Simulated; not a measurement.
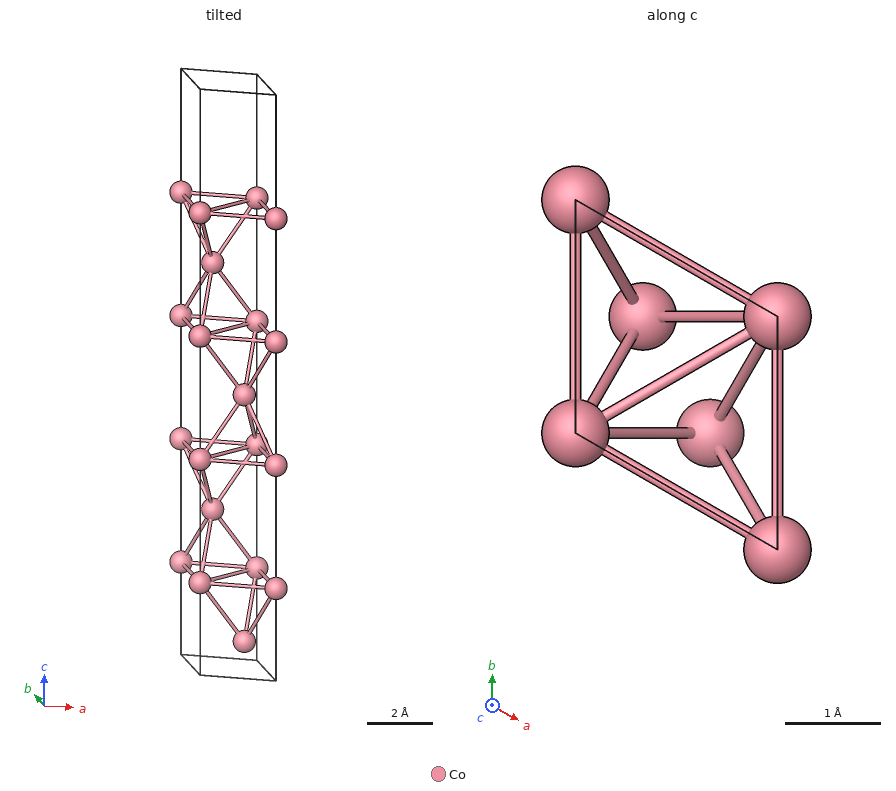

Structure drawing (ball-and-stick), viewed slightly off an axis and along the c axis. The lines enclose the conventional unit cell; boundary atoms appear with their images. Cell: a = 2.46 Å, b = 2.46 Å, c = 18.93 Å, α = 90.00°, β = 90.00°, γ = 120.00°.

The model was built from a structure listed in the Materials Project. The crystal was then opened or pressed together across a cut. A calculation with the program used it as input.

**What can be read from this drawing?**

The element is cobalt. It belongs to space group P3m1 (No. 156) and has a primitive hexagonal lattice. The cell holds eight atoms. Coordination numbers (contacts within bonding distance): Co 9 to 12 (mean 11.2). The contacts within bonding distance build Co layers parallel to (001).

Method used: unnamed code, DFT PBEsol, scalar-relativistic, plane waves, PAW. It ran with a cutoff energy of 420 eV, k-points about 0.13 Å⁻¹ apart, Gaussian smearing of 0.15 eV, collinear spins.

**Which atoms carry magnetic moments in this run, and how do they order?**

The state reached is ferromagnetic. Sizes: Co 1.6 to 1.8 μB; net moment 13.1 μB in the run's cell of 8 atoms.

**Classify it as metallic or gapped, with the value.**

No gap: in this calculation bands cross the Fermi level.

**Is this the optimised geometry for these settings?**

No. The largest force is 0.56 eV/Å, on Co. The pressure is -2.8 GPa, so the cell would contract.

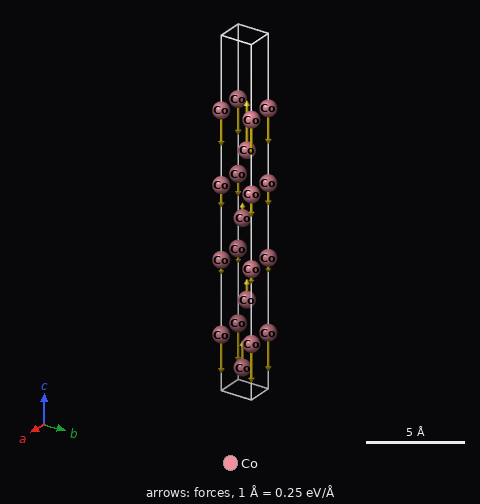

The forces as arrows. The run's cell of 8 atoms is drawn, so axes and origin can differ from the first picture.

Run time: the PBEsol single point behind this (8 atoms in its input) needed 7.1 min (wall time) on 2 threads of Arm Neoverse V1, with a peak memory of 1.9 GiB. Launch command: `dft run input.yaml --threads 2 --pin off --max-ram 5120MiB --backend cpu --events-out ev --progress --plain --runs-dir out`. The host was shared, and the program was a development build.
